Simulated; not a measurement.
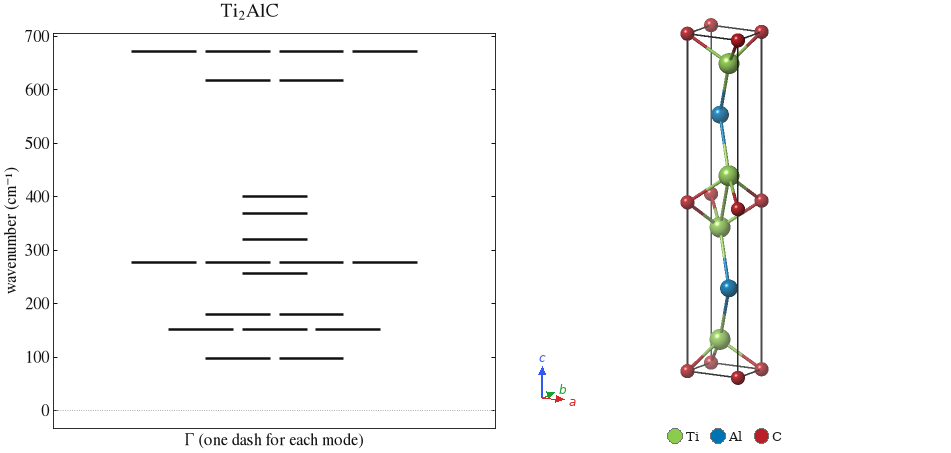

The plot gives the computed zone-centre optical phonon frequencies (the three acoustic modes are left out) for Ti₂AlC, space group P6_3/mmc (No. 194). The conventional cell is drawn beside the plot.

The given structure:
```
CELL_PARAMETERS angstrom
3.01301 0.00000 0.00000
-1.50650 2.60934 0.00000
0.00000 0.00000 13.52335
ATOMIC_POSITIONS crystal
Ti 0.33333 0.66667 0.08371
Ti 0.66667 0.33333 0.58371
Ti 0.66667 0.33333 0.91629
Ti 0.33333 0.66667 0.41629
Al 0.33333 0.66667 0.75000
Al 0.66667 0.33333 0.25000
C 0.00000 0.00000 0.00000
C 0.00000 0.00000 0.50000
```

Method: harmonic phonon frequencies at the zone centre with atoms at rest in the given cell, without the long-range term of polar modes, the three translations left out, imaginary frequencies are negative; plane waves with PAW datasets, Γ-centred k mesh. Level: LDA, no spin polarisation.

```json
{"setting": "wave cutoff", "value": "420 eV"}
{"setting": "k mesh", "value": "12×12×4"}
{"setting": "occupations", "value": "Fermi–Dirac"}
{"setting": "smearing width", "value": "0.15 eV"}
{"setting": "pressure", "value": "0 GPa"}
{"setting": "phonon method", "value": "linear response"}
```

This calculation gives: highest mode 671.7 cm⁻¹ and lowest optical mode 98.3 cm⁻¹.

Now the cell is compressed by 3.0 % in volume, to 12.89 Å³/atom, with shape and atoms relaxed (pressure 5 GPa against 0). Predict the effect.

The highest mode rises from 671.7 to 689.5 cm⁻¹ (+2.6 %) and the lowest optical mode rises from 98.3 to 103.1 cm⁻¹ (+4.9 %). The shift of the highest mode amounts to a Grüneisen parameter of 0.85.

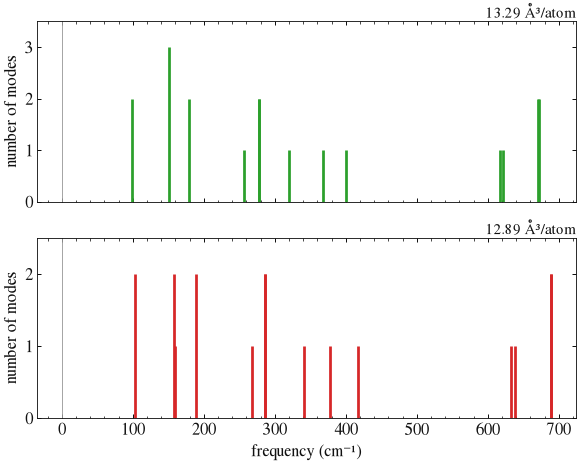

The two results together.

For both, limits of the calculation: metal sensitive to the k mesh.

Of two timed runs behind this (LDA phonon), the shorter took 1.9 min of wall time and the longer 3.5 min, on 2 threads of AMD EPYC 9R45 (Zen 5) or virtual AMD Turin (Zen 5). Launch command of the longer: `dft run input.yaml --threads 2 --pin off --max-ram 6144MiB --backend cpu --events-out ev --progress --plain --runs-dir out`. The hosts were shared with other jobs. The program was a development build.
